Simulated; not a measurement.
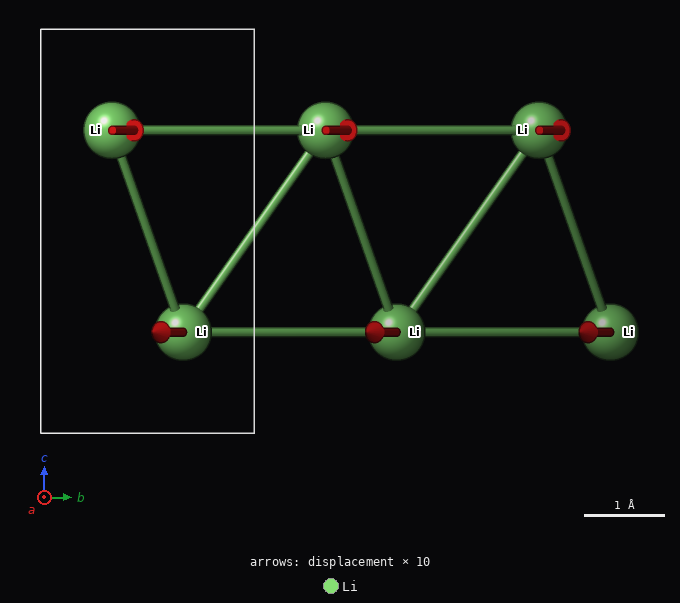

This is a relaxation of crystalline Li (set up in P6_3/mmc) (coarse preliminary run). The starting structure is drawn; red arrows show the displacements (the part carried along by the change of the cell is left out), 10 times their true length.

The picture is a ball-and-stick view of the cell of the calculation, repeated 1 × 3 × 1 with one cell outlined, seen along the a axis.

Case: input drawn at random.

Level of theory: DFT PBE, scalar-relativistic, plane waves, PAW. Settings: plane-wave cutoff 420 eV; k-point mesh 3 × 3 × 2; occupations gaussian; smearing width 0.1 eV; no spin polarisation; cell and atoms relaxed; force threshold 0.09 eV/Å; at most 30 steps.

Describe the change and its energy.

Answer. Over 3 accepted moves (4 points after the start) the energy falls by 2.2 meV per atom. The largest force component goes from 0.027 to 0.00015 eV/Å. The pressure goes from −0.34 to 0.00 GPa. At 1 point the geometry stayed and the basis and grid were re-selected for the new cell (energy shift of less than 0.05 meV per atom at most each time). The largest moves relative to the cell, 0.081 Å, are those of Li atoms. Cell: a = b 3.111 → 3.075 Å (−1.2 %), c 5.093 → 5.072 Å (−0.4 %), γ 120.0° → 120.4°. Volume −3.1 %. Among the contacts that change: Li–Li 3.116 → 3.008 Å, Li–Li 3.111 → 3.056 Å, Li–Li 3.116 → 3.142 Å. The space group (tolerance 0.01 Å) goes from P6_3/mmc (No. 194) to Cmcm (No. 63). The run took of the order of 2 core-seconds on a shared host.

Limits of the set-up: the k-point mesh may be coarse for a cell with partly filled bands.
